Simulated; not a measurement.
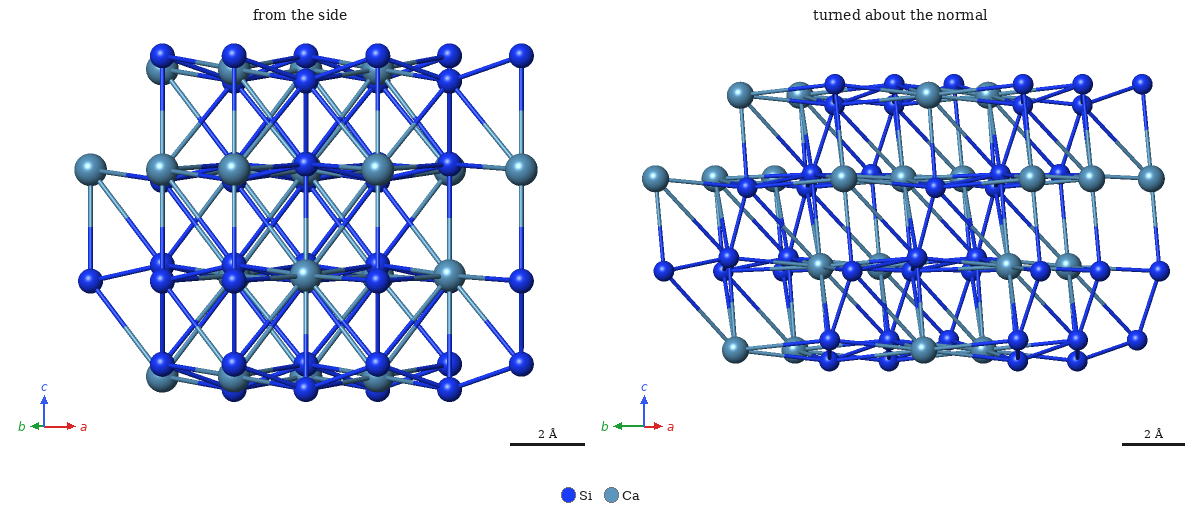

A ball-and-stick picture of a periodic slab, seen from the side and turned about the normal. The surface normal points up in side views; the vacuum is left out. 2×2 cells are drawn in the plane, with atoms at the edges repeated.

The cell holds 4 Ca, 8 Si. The slab was cut from bulk CaSi2 (P-3m1).

Question: What is its extent along the surface normal?

Answer: About 9 Å from the lowest to the highest atom.

Question: Index the surface.

Answer: (0 1 1).

The calculation used an electronic-structure code, DFT r2SCAN, scalar-relativistic, plane waves, PAW, with plane-wave cutoff 500 eV, a 9×6×1 mesh of k-points, Gaussian smearing of 0.1 eV, no spin polarisation.

Question: Predict the work functions of both surfaces.

Answer: 3.98 eV on both faces.

Source of the structure: a structure as deposited in the Crystallography Open Database, from which, or from its relaxed cell, a slab was cut. The atoms were relaxed in a fixed cell with DFT r2SCAN, scalar-relativistic, plane waves, PAW.

Cost: the r2SCAN relaxation behind this (12 atoms in its input) took 12 min on one thread (processor not recorded). The program was a development build.
